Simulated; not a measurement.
# Ni: geometry relaxation (part 3 of 3)

The same run, continued: Ni (slab, 10 atoms in the cell); DFT PBE+D3(BJ), scalar-relativistic, plane waves, PAW, spin-polarised; cutoff 420 eV, 8×8×1 k-mesh, Gaussian smearing of 0.1 eV, collinear spins. The structure derives from an entry of the Crystallography Open Database. The input holds or restrains some coordinates.

Geometry of the input (Å; fractional positions):
```
3.4782  0.0000  0.0000
0.0000  3.4782  0.0000
0.0000  0.0000  23.9564
Ni 0.0000  0.5000  0.3548
Ni 0.5000  0.0000  0.3548
Ni 0.5000  0.5000  0.4274
Ni 0.0000  0.0000  0.4274
Ni 0.0000  0.5000  0.5000
Ni 0.5000  0.0000  0.5000
Ni 0.5000  0.5000  0.5726
Ni 0.0000  0.0000  0.5726
Ni 0.0000  0.5000  0.6452
Ni 0.5000  0.0000  0.6452
```

### Output, continued
```
  k-point 1 ↑: bands = ["-99.9305", "-99.9114", "-99.9019", "-99.8829", "-99.8822", "-99.8676", "-99.5687", "-99.5551", "-99.5452", "-99.5314", "-60.3829", "-60.3769", "-60.3762", "-60.3453", "-60.3411", "-60.3213", "-60.3042", "-60.2863", "-60.2779", "-60.2674", "-60.2635", "-60.2548", "-60.2526", "-60.2405", "-60.2294", "-60.2146", "-60.1844", "-60.1826", "-60.0632", "-60.0630", "-60.0489", "-60.0488", "-59.9585", "-59.9583", "-59.9438", "-59.9436", "-59.8264", "-59.8153", "-59.8115", "-59.7996", "-4.8711", "-3.6619", "-1.9879", "-0.8367", "-0.8250", "-0.7959", "-0.7075", "-0.3924", "-0.3684", "-0.3583", "-0.3399", "-0.0298", "0.0059", "0.0928", "0.1389", "0.2392", "0.5115", "0.9330", "0.9815", "0.9879", "1.2565", "1.3933", "1.4492", "1.6142", "1.7965", "1.9197", "1.9257", "1.9781", "2.1485", "2.2887", "2.4195", "2.4410", "2.5431", "2.6065", "2.6366", "2.6548", "2.7169", "2.8495", "2.8942", "2.9176", "2.9759", "3.0239", "3.0408", "3.0424", "3.0807", "3.1161", "3.1813", "3.1862", "3.2326", "3.2540", "3.2627", "3.2956", "3.4607", "3.4985", "4.7208", "6.0255", "6.0665", "7.5749", "7.6870", "8.7101", "9.0185", "9.3248", "9.7202", "9.7309", "10.9757", "11.6553", "11.9032", "12.0694", "13.3865", "13.9477", "14.0529", "14.1678", "14.2736"]
  k-point 2 ↑: bands = ["-99.9266", "-99.9079", "-99.9048", "-99.8852", "-99.8815", "-99.8702", "-99.5660", "-99.5523", "-99.5480", "-99.5342", "-60.3744", "-60.3626", "-60.3609", "-60.3430", "-60.3280", "-60.3261", "-60.3148", "-60.2934", "-60.2690", "-60.2675", "-60.2667", "-60.2561", "-60.2506", "-60.2495", "-60.2425", "-60.2106", "-60.1993", "-60.1938", "-60.0509", "-60.0507", "-60.0366", "-60.0365", "-59.9712", "-59.9707", "-59.9565", "-59.9561", "-59.8241", "-59.8130", "-59.8129", "-59.8012", "-4.2713", "-3.1030", "-1.5106", "-0.8438", "-0.4840", "-0.4472", "-0.4105", "-0.2537", "-0.2041", "-0.1858", "-0.1649", "0.0780", "0.1370", "0.1638", "0.2538", "0.4900", "0.5877", "0.8712", "0.9276", "0.9700", "1.4130", "1.4131", "1.4212", "1.4381", "1.5367", "1.6576", "1.7049", "1.7767", "2.0094", "2.1971", "2.2928", "2.3042", "2.3844", "2.4402", "2.5307", "2.5452", "2.6352", "2.6378", "2.6407", "2.6493", "2.7463", "2.8809", "2.9091", "2.9391", "2.9460", "2.9547", "2.9569", "3.0119", "3.0959", "3.1517", "3.1735", "3.2505", "3.2913", "3.9682", "4.2892", "5.6464", "5.7230", "7.1567", "7.4858", "8.8019", "9.2897", "9.5642", "9.6492", "10.2984", "10.3608", "11.5827", "11.8043", "12.5320", "12.5794", "13.7225", "13.7311", "14.5171", "14.5379"]
  k-point 14 ↓: bands = ["-99.0618", "-99.0618", "-99.0433", "-99.0433", "-99.0307", "-99.0307", "-98.6267", "-98.6267", "-98.6107", "-98.6107", "-59.5740", "-59.5740", "-59.5655", "-59.5655", "-59.5335", "-59.5335", "-59.4806", "-59.4806", "-59.4249", "-59.4249", "-59.4079", "-59.4079", "-59.3929", "-59.3929", "-59.3740", "-59.3740", "-59.3640", "-59.3640", "-59.1502", "-59.1502", "-59.1343", "-59.1343", "-59.0136", "-59.0136", "-58.9962", "-58.9962", "-58.9571", "-58.9571", "-58.9436", "-58.9436", "-0.7120", "-0.7120", "-0.6680", "-0.6680", "-0.4926", "-0.4926", "0.0894", "0.0894", "0.2375", "0.2375", "1.4801", "1.4801", "1.5062", "1.5062", "1.6162", "1.6162", "1.7659", "1.7659", "1.9307", "1.9307", "2.0858", "2.0858", "2.1028", "2.1028", "2.1168", "2.1168", "2.1332", "2.1332", "2.1534", "2.1534", "2.4225", "2.4225", "2.6092", "2.6092", "2.9061", "2.9061", "3.0699", "3.0699", "3.4385", "3.4385", "3.6683", "3.6683", "3.8833", "3.8833", "3.8997", "3.8997", "3.9175", "3.9175", "3.9443", "3.9443", "4.0310", "4.0310", "4.8367", "4.8367", "5.0602", "5.0602", "5.3430", "5.3430", "5.3535", "5.3535", "8.6811", "8.6811", "8.7880", "8.7880", "10.8953", "10.8953", "11.4575", "11.4575", "12.5026", "12.5026", "13.5182", "13.5182", "13.7004"]
--- Relaxed structure (4 steps of the walk, 4 accepted, 0 SCFs on fresh bases) ---
  F+E_penalty+E_count = -58397.41944461 eV   max|allowed force component| = 2.096e-3 eV/Å
  atoms:
    - { symbol: Ni, position: [0.0, 0.5, 0.3548116519] }
    - { symbol: Ni, position: [0.5, 0.0, 0.3548116519] }
    - { symbol: Ni, position: [0.5, 0.5, 0.4274058258999999] }
    - { symbol: Ni, position: [0.0, 0.0, 0.4274058258999999] }
    - { symbol: Ni, position: [4.8666512147029006e-36, 0.5, 0.5007587146335923] }
    - { symbol: Ni, position: [0.5, 3.244434143135267e-37, 0.5007587146335923] }
    - { symbol: Ni, position: [0.5, 0.5, 0.5742390337857289] }
    - { symbol: Ni, position: [-3.1362863383640916e-36, -2.1629560954235112e-37, 0.5742390337857289] }
    - { symbol: Ni, position: [1.0382189258032854e-35, 0.5, 0.6455701716765307] }
    - { symbol: Ni, position: [0.5, -3.460729752677618e-36, 0.6455701716765307] }
--- Löwdin populations: 10 sites ---
  site symbol       q [e]    m [muB]
     0     Ni     17.8080     0.7533
     1     Ni     17.8080     0.7533
     2     Ni     17.7727     0.6609
     3     Ni     17.7727     0.6609
     4     Ni     17.7850     0.6609
     5     Ni     17.7850     0.6609
     6     Ni     17.7726     0.6614
     7     Ni     17.7726     0.6614
     8     Ni     17.8073     0.7507
     9     Ni     17.8073     0.7507
  spilling = 0.011716 (of n_electrons = 180.000000)
```

### Trajectory as extended XYZ (Å, eV, eV/Å), 4 frames, from step=1 to step=4
```
10
Lattice="3.4782 0.0000 0.0000 0.0000 3.4782 0.0000 0.0000 0.0000 23.9564" Properties=species:S:1:pos:R:3:forces:R:3 step=1 energy=-58397.41004
Ni    0.0000    1.7391    8.5000    0.0000   0.0000   0.1583
Ni    1.7391    0.0000    8.5000    0.0000   0.0000   0.1583
Ni    1.7391    1.7391   10.2391    0.0000   0.0000  -0.2757
Ni    0.0000    0.0000   10.2391    0.0000   0.0000  -0.2757
Ni    0.0000    1.7391   11.9782    0.0000   0.0000   0.0000
Ni    1.7391    0.0000   11.9782    0.0000   0.0000   0.0000
Ni    1.7391    1.7391   13.7173    0.0000   0.0000   0.2757
Ni    0.0000    0.0000   13.7173    0.0000   0.0000   0.2757
Ni    0.0000    1.7391   15.4564    0.0000   0.0000  -0.1583
Ni    1.7391    0.0000   15.4564    0.0000   0.0000  -0.1583
10
Lattice="3.4782 0.0000 0.0000 0.0000 3.4782 0.0000 0.0000 0.0000 23.9564" Properties=species:S:1:pos:R:3:forces:R:3 step=2 energy=-58397.41556
Ni    0.0000    1.7391    8.5000    0.0000   0.0000   0.1620
Ni    1.7391    0.0000    8.5000    0.0000   0.0000   0.1620
Ni    1.7391    1.7391   10.2391    0.0000   0.0000  -0.2319
Ni    0.0000    0.0000   10.2391    0.0000   0.0000  -0.2319
Ni    0.0000    1.7391   11.9856    0.0000   0.0000  -0.0057
Ni    1.7391    0.0000   11.9856    0.0000   0.0000  -0.0057
Ni    1.7391    1.7391   13.7321    0.0000   0.0000   0.1810
Ni    0.0000    0.0000   13.7321    0.0000   0.0000   0.1810
Ni    0.0000    1.7391   15.4610    0.0000   0.0000  -0.1055
Ni    1.7391    0.0000   15.4610    0.0000   0.0000  -0.1055
10
Lattice="3.4782 0.0000 0.0000 0.0000 3.4782 0.0000 0.0000 0.0000 23.9564" Properties=species:S:1:pos:R:3:forces:R:3 step=3 energy=-58397.41944
Ni    0.0000    1.7391    8.5000    0.0000   0.0000   0.1683
Ni    1.7391    0.0000    8.5000    0.0000   0.0000   0.1683
Ni    1.7391    1.7391   10.2391    0.0000   0.0000  -0.1676
Ni    0.0000    0.0000   10.2391    0.0000   0.0000  -0.1676
Ni    0.0000    1.7391   11.9964    0.0000   0.0000  -0.0015
Ni    1.7391    0.0000   11.9964    0.0000   0.0000  -0.0015
Ni    1.7391    1.7391   13.7567    0.0000   0.0000  -0.0012
Ni    0.0000    0.0000   13.7567    0.0000   0.0000  -0.0012
Ni    0.0000    1.7391   15.4655    0.0000   0.0000   0.0021
Ni    1.7391    0.0000   15.4655    0.0000   0.0000   0.0021
10
Lattice="3.4782 0.0000 0.0000 0.0000 3.4782 0.0000 0.0000 0.0000 23.9564" Properties=species:S:1:pos:R:3:forces:R:3 step=4 energy=-58397.41944
Ni    0.0000    1.7391    8.5000    0.0000   0.0000   0.1683
Ni    1.7391    0.0000    8.5000    0.0000   0.0000   0.1683
Ni    1.7391    1.7391   10.2391    0.0000   0.0000  -0.1676
Ni    0.0000    0.0000   10.2391    0.0000   0.0000  -0.1676
Ni    0.0000    1.7391   11.9964    0.0000   0.0000  -0.0015
Ni    1.7391    0.0000   11.9964    0.0000   0.0000  -0.0015
Ni    1.7391    1.7391   13.7567    0.0000   0.0000  -0.0012
Ni    0.0000    0.0000   13.7567    0.0000   0.0000  -0.0012
Ni    0.0000    1.7391   15.4655    0.0000   0.0000   0.0021
Ni    1.7391    0.0000   15.4655    0.0000   0.0000   0.0021
```

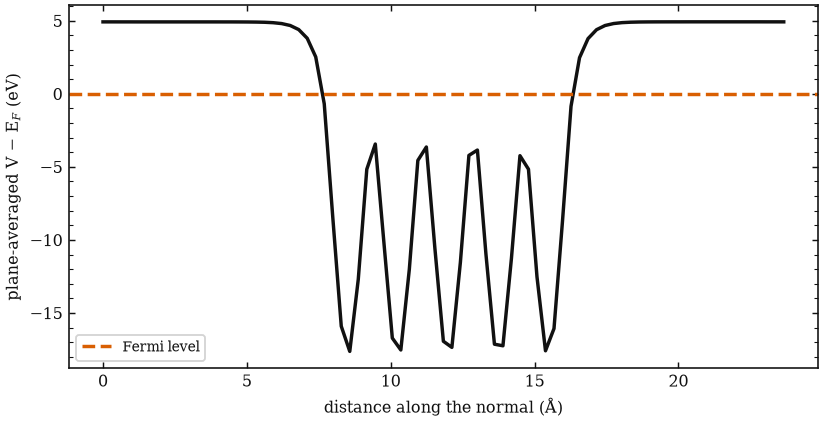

Fig. 1: Plane average of the electrostatic potential energy of an electron across the cell, from the Fermi level. The vacuum level lies 4.93 eV above the Fermi level.

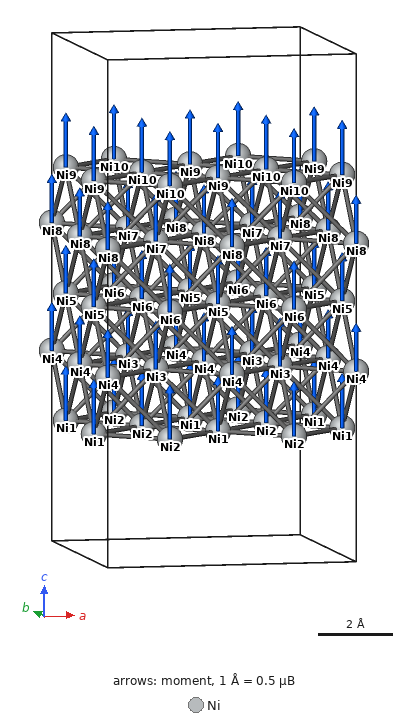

Fig. 2: Magnetic moments of the sites as blue arrows (ball-and-stick view of the 2 × 2 repeat of the cell, with the vacuum cut short, seen slightly off an axis; atoms are numbered from 1 in the order of the input); small moments hardly show. The run is collinear, so the axis drawn is arbitrary. Site moments: Ni1, Ni2, Ni9, Ni10 (0.76 μB); Ni3, Ni4, Ni5, Ni6, Ni7, Ni8 (0.67 μB). They are counted near the atoms and needn't add up to the moment of the cell.

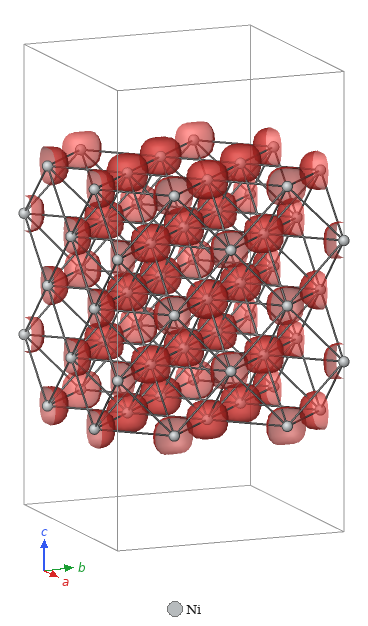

Fig. 3: Isosurface of the spin density at +0.2 e/Å³ (red), seen slightly off an axis. Sticks mark near contacts. The cell of the calculation (10 atoms) carries 6.7 μB net. The plotted fields are those of the smooth pseudo-waves, so they aren't physical inside the PAW spheres.

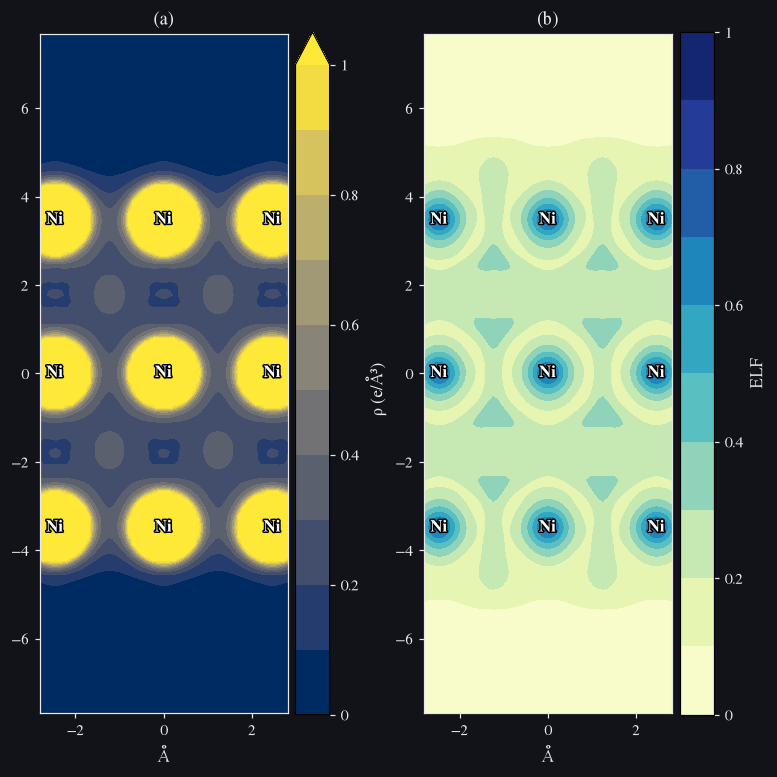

Fig. 4: (a) valence electron density; (b) ELF on the (110) plane of the calculation cell, a cut from vacuum to vacuum. Atoms in the plane: Ni. Ni–Ni (2.46 Å): ρ is about 0.33 e/Å³ halfway; the ELF is about 0.25 at the midpoint; no localised pair between them. The density dies away to nearly zero in the vacuum. The strong features right at Ni lie inside the PAW spheres (semicore, d or f shells) and say nothing about bonding.

### Key numbers

```json
{"quantity": "outcome", "value": "converged under the restraints of the input"}
{"quantity": "electrons treated", "value": "180"}
{"quantity": "free energy", "value": "−58397.4194 eV"}
{"quantity": "work function, top face", "value": "4.93 eV"}
{"quantity": "work function, bottom face", "value": "4.92 eV"}
{"quantity": "Fermi energy", "value": "3.815 eV"}
{"quantity": "gap on the k-point mesh", "value": "none (metallic)"}
{"quantity": "net moment of the cell", "value": "6.65 μB"}
{"quantity": "integrated absolute moment", "value": "7.63 μB"}
{"quantity": "final volume", "value": "289.82 Å³"}
{"quantity": "work function (upper face)", "value": "4.93 eV"}
{"quantity": "largest force (length of the vector) at the end, held atoms and coordinates included", "value": "0.168 eV/Å"}
{"quantity": "wall time", "value": "1.8 min (CPU time 7.1 min)"}
{"quantity": "peak memory", "value": "1.4 GiB"}
```

### Remarks

Warnings of the run: the exchange-correlation potential is rough where the density is thin.

Hardware: 4 threads of Intel Xeon Platinum 8488C (Sapphire Rapids). The host was shared, and the program was a development build.
